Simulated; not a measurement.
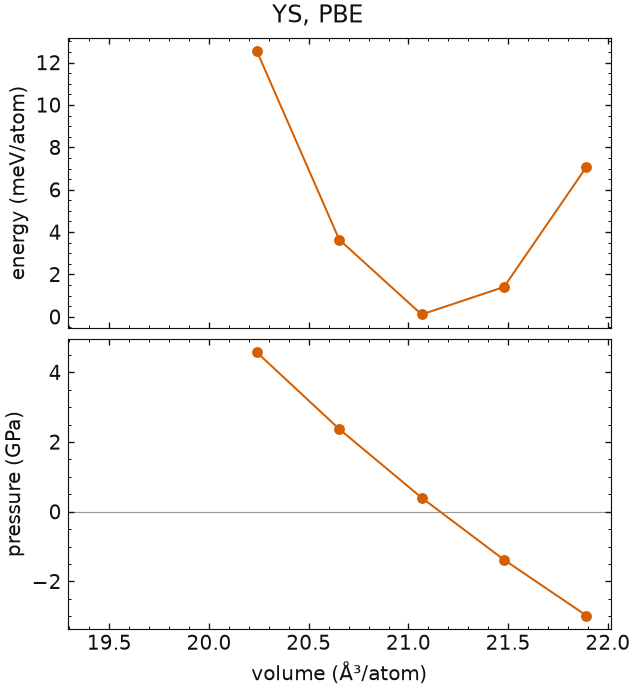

The picture above shows the energy and pressure against volume for YS, space group Fm-3m (No. 225).

Cell as given: a = 3.880 Å, b = 3.880 Å, c = 3.880 Å, α = 60.00°, β = 60.00°, γ = 60.00°; 2 atoms.

Computed with an electronic-structure code: plane-wave DFT, no spin polarisation; energies at scaled volumes of the given cell, shape and fractions fixed, counted from the fit's minimum, third-order Birch-Murnaghan fit. Level: PBE.

k mesh 8×8×8; occupations Fermi–Dirac; smearing width 0.05 eV; potentials built-in PAW; wave cutoff 420 eV; density cutoff 1680 eV.

The points at volume 19.41 Å³/atom and 19.83 Å³/atom are left out of the plot. What values does the calculation give there?

| volume (Å³/atom) | energy (meV/atom) | pressure (GPa) |
| --- | --- | --- |
| 19.41 | 48.86 | 9.71 |
| 19.83 | 27.39 | 7.00 |

The PBE equation of state behind this (2 atoms in its input) needed 4.3 s of wall time on 2 threads of Arm Neoverse V2. The host was shared with other jobs. The program was a development build.
